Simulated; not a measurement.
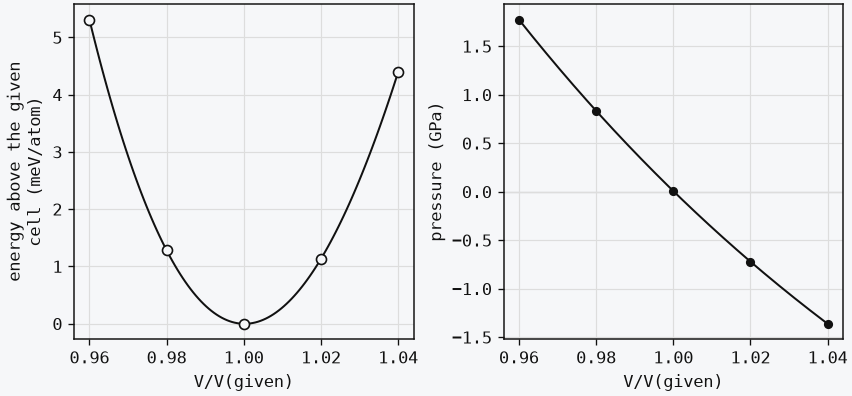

The figure shows the energy above the given cell and pressure against V/V(given) for AgBr, space group Fm-3m (No. 225).

The given structure:
```
Ag Br
1.0
     0.00000    2.92026    2.92026
     2.92026    0.00000    2.92026
     2.92026    2.92026    0.00000
Ag Br
1 1
Cartesian
  2.9203 2.9203 2.9203
  0.0000 0.0000 0.0000
```

Calculation: plane-wave density functional theory, PAW datasets, Gaussian smearing 0.05 eV: equation of state, the given cell scaled in volume with shape and atoms relaxed at each volume (as far as symmetry leaves them free); third-order Birch-Murnaghan fit. Level: PBE, no spin polarisation.

PAW set soft_2; wave cutoff 420 eV; k mesh 10×10×10.

V(given) is 24.90 Å³/atom.

Question: What equilibrium volume and bulk modulus follow from the curve?

Answer: A third-order Birch–Murnaghan fit gives V0 = 24.91 Å³/atom, B0 = 38.8 GPa and B′ = 5.4.

Question: How does the pressure vary with V/V(given)?

Answer: It falls from 1.774 GPa at V/V(given) 0.96 to −1.362 GPa at 1.04, and changes sign near 1.00.

Timing: 5 of the runs behind this (PBE single point; inputs of 2 atoms) took 0.63 to 4.6 s of wall time each (median 0.64 s), on 4 threads of AMD EPYC 7R43 (Zen 3). The hosts were shared with other jobs. The program was a development build.
